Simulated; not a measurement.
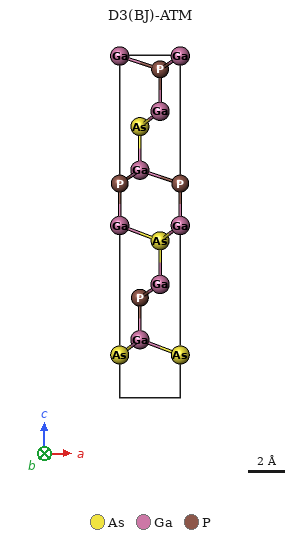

Solid Ga2AsP (set up in R3m), relaxed (cell and atoms) with several dispersion corrections. The picture shows the result with D3(BJ)-ATM. The picture is a ball-and-stick view of the conventional cell (3 times the calculation's cell), seen along the b axis. Lengths and directions refer to the drawn axes.

Computed with an electronic-structure code: PBEsol, built-in PAW. Settings: plane-wave cutoff 420 eV; k-point mesh 8 × 8 × 8; occupations fermi-dirac; smearing width 0.05 eV; no spin polarisation; cell and atoms relaxed; force threshold 0.01 eV/Å.

| dispersion correction | volume (Å³/atom) | a (Å) | c (Å) |
| --- | --- | --- | --- |
| D3(BJ)-ATM | 20.816 | 3.890 | 19.064 |
| D4 | ? | ? | ? |
| D3(BJ) | 20.745 | 3.885 | 19.042 |
| none | 21.343 | 3.922 | 19.222 |

Question: One row is withheld. What does the calculation give there?

Answer: With D4 the volume falls between D3(BJ)-ATM (20.816) and none (21.343). The calculation gives 20.882 Å³/atom (a = 3.894 Å, c = 19.084 Å). In order of volume: D3(BJ) < D3(BJ)-ATM < D4 < none; the spread is 2.9 %.

Whether another phase lies lower wasn't checked.

Time and hardware: 4 timed runs behind this (inputs of 4 atoms) took 35 to 39 s of wall time each, on 2 threads of Arm Neoverse V1. Among them: PBEsol cell relaxation, 35 s; PBEsol+D3(BJ) cell relaxation, 38 s; PBEsol+D4 cell relaxation, 39 s. Each time covers all that its run computed. The hosts were shared, and the program was a development build.
